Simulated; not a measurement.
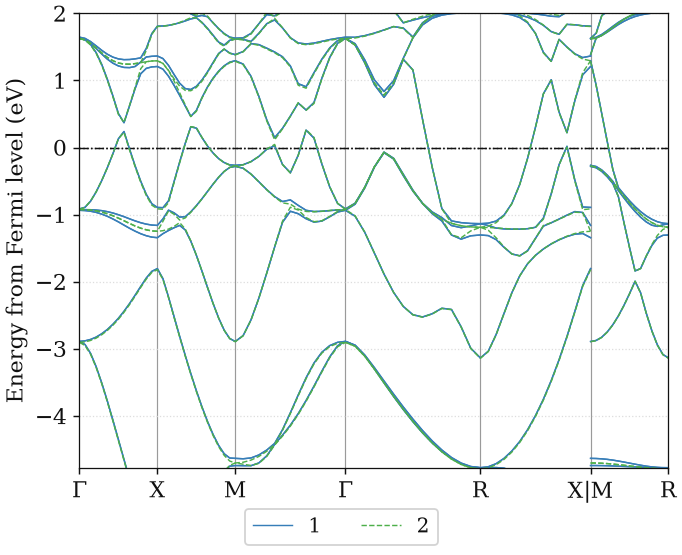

Band structures of LaIn3, space group Pm-3m (No. 221), 4 atoms in the cell (cubic a = 4.774 Å), by two methods on the same cell. Each is counted from its own Fermi level.

Q: Which curve is which? The methods: PBEsol+SOC, PBEsol.

A: 1 is PBEsol+SOC; 2 is PBEsol. PBEsol+SOC gives a metal and PBEsol gives a metal. Spin-orbit coupling splits levels that are degenerate without it.

Settings. PBEsol+SOC: built-in PAW, spin-orbit coupling, no magnetisation, 6×6×6 k mesh, 420 eV cutoff, Fermi-Dirac smearing of 0.05 eV. PBEsol: built-in PAW, no spin polarisation, no spin-orbit coupling, 6×6×6 k mesh, 420 eV cutoff, Fermi-Dirac smearing of 0.05 eV.

Bands are joined in order of energy. The PAW data sets were made with another functional. The cell comes from a database of computed structures, and whether it is the stable form of this composition wasn't checked.

Wall times with 4 atoms in the input: PBEsol band structure, 19 s; PBEsol band structure with spin-orbit coupling, 78 s. They ran on one thread of Intel Xeon at 2.3 GHz. This isn't a like-for-like benchmark. The hosts were shared, so the times are rough. The program was a development build.
